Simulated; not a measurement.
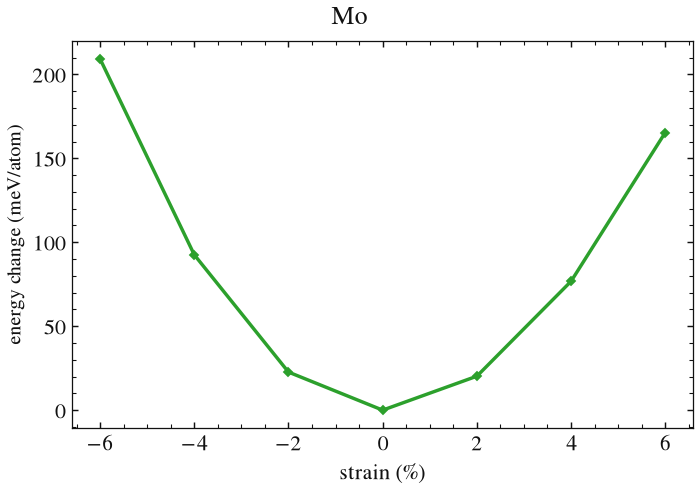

The plot gives the computed energy change against strain for Mo, space group Im-3m (No. 229).

Starting cell:
```yaml
crystal:
  lattice:
    - [3.15043, 0.00000, 0.00000]
    - [0.00000, 3.15043, 0.00000]
    - [0.00000, 0.00000, 3.15043]
  atoms:
    - { symbol: Mo, position: [0.00000, 0.00000, 0.00000] }
    - { symbol: Mo, position: [0.50000, 0.50000, 0.50000] }
```

Method: energy, stress and cell of a relaxed crystal along a series of strains, atoms and what the cell freedom names relaxed within the symmetry; plane waves with PAW datasets, Γ-centred k mesh; energies extrapolated to zero smearing. Level: r2SCAN, no spin polarisation.

- wave cutoff: 500 eV
- k mesh: 16×16×16
- occupations: Gaussian
- smearing width: 0.1 eV
- strain kind: biaxial in the ab plane
- cell freedom: length and tilt of c free

Q: Does the undistorted structure sit at the bottom of the curve?

A: Yes: the energy rises on both sides of the starting structure, which is therefore a minimum along this path.

Q: Is there a gap?

A: No, the levels on the k mesh show a metal at every point.

Wall-clock times with 2 atoms in the input: r2SCAN single point, 22 s; r2SCAN cell relaxation (6 runs), 3.1 to 4.3 min each. They ran on one thread of Intel Xeon at 2.5 GHz (Skylake/Cascade Lake). This isn't a like-for-like benchmark. The hosts were shared with other jobs. The program was a development build.
